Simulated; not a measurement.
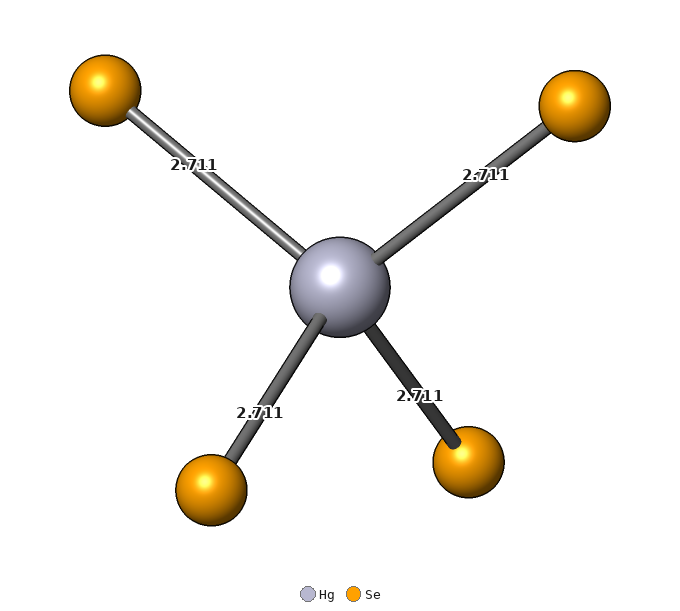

The surroundings of site Hg1 (at 0.000, 0.000, 0.000) in HgSe (F-43m), with bond lengths in Å.

The cell is taken from coordinates from a relaxation with DFT PBE, scalar-relativistic, plane waves, PAW.

```xyz
8
Lattice="6.2602 0.0000 0.0000 0.0000 6.2602 0.0000 0.0000 0.0000 6.2602" Properties=species:S:1:pos:R:3 pbc="T T T"
Hg    0.0000    0.0000    0.0000
Se    1.5651    1.5651    1.5651
Hg    0.0000    3.1301    3.1301
Se    1.5651    4.6952    4.6952
Hg    3.1301    0.0000    3.1301
Se    4.6952    1.5651    4.6952
Hg    3.1301    3.1301    0.0000
Se    4.6952    4.6952    1.5651
```

Bond valence s = exp((R0 − d)/b), R0 fitted to published crystal structures with b = 0.37 Å; R0 in Å: Hg2+–Se 2.397.

Calculate the bond-valence sum of Hg1 from the bonds drawn.

Answer. 4 × 0.428 = 1.71 v.u., against a formal valence of 2: underbonded (bonds long for this ion) by 0.29.

And over the whole structure?

Answer.
```csv
site,"x, y, z",formal valence,bond-valence sum,difference
Hg1,"0.000, 0.000, 0.000",+2,1.71,-0.29
Se1,"0.250, 0.250, 0.250",−2,1.71,-0.29
```

These sums include all anions within 5 Å. The global instability index (root mean square of the differences over all atoms) is 0.29 v.u.: above 0.2, which by the usual rule of thumb marks a strained structure, or a parameter that doesn't suit the bond. Cells relaxed with PBE tend to have slightly long bonds, which would lower such sums; a cell held at other lengths needn't follow.

Run time: a run of the PBE cell relaxation behind this (2 atoms in its input) took 15 s (wall time) on one thread of AMD EPYC 9R45 (Zen 5), with a peak memory of 0.45 GiB. Launch command: `dft run input.yaml --threads 1 --pin off --max-ram 2560MiB --backend cpu --events-out ev --progress --plain --runs-dir out`. The host was shared with other jobs. The program was a development build.
